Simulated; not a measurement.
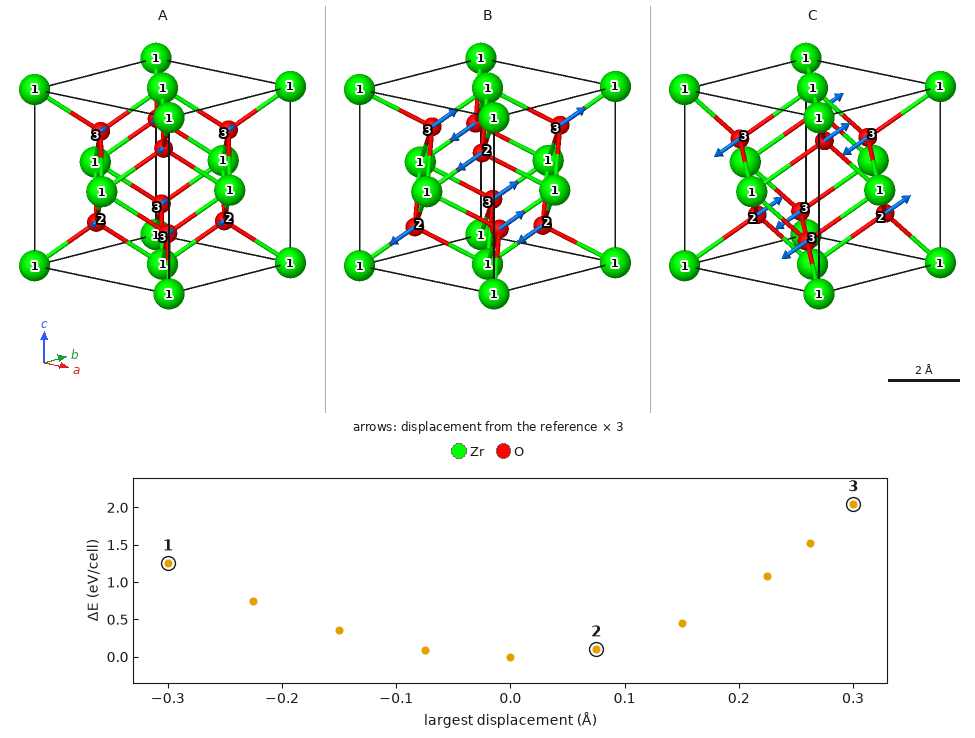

Energy scan for crystalline ZrO2 (Fm-3m), in which a normal mode at the zone centre (one arbitrary combination within a set of 3 degenerate modes) is frozen in with the cell fixed, the amplitude being the largest displacement of an atom. The frames are shuffled; the numbered points of the plot belong to them. A ball-and-stick model of the conventional cell (4 times the calculation's cell), seen from a free direction. Blue arrows: displacements from the reference. Lengths and directions refer to the drawn axes.

All numbers below come from an electronic-structure code, DFT PBE, scalar-relativistic, plane waves, PAW. (plane-wave cutoff 420 eV; k-point mesh 8 × 8 × 8; occupations gaussian; smearing width 0.05 eV; no spin polarisation). Energies (free energies at the smearing named) are counted from the relaxed crystal.

> Which frame belongs to which numbered point?

Point 1 is frame C (the amplitude −0.30 Å, 1.26 eV/cell); 2 is frame A (the amplitude 0.075 Å, 0.11 eV/cell); 3 is frame B (the amplitude 0.30 Å, 2.05 eV/cell). The harmonic wavenumber of the mode is 549 cm⁻¹, a stable vibration. The lowest computed point lies at the amplitude 0.00 Å (0.00 eV/cell). The well is lopsided: at ±0.3000 Å the energy is 1.6 times higher on the positive side. At the highest point the shortest interatomic distance is 1.92 Å, against 2.21 Å in the reference.

Wall time of the runs, where recorded: PBE single point (10 runs, 3 atoms), 0.71 to 1.2 s each; PBE phonon run, 4.4 s. They ran on 2 threads of Arm Neoverse V2. Launch command: `dft run input.yaml --threads 2 --pin off --max-ram 5120MiB --backend cpu --events-out ev --progress --plain --runs-dir out`. Each time covers all that its run computed. The hosts were shared, and the program was a development build.
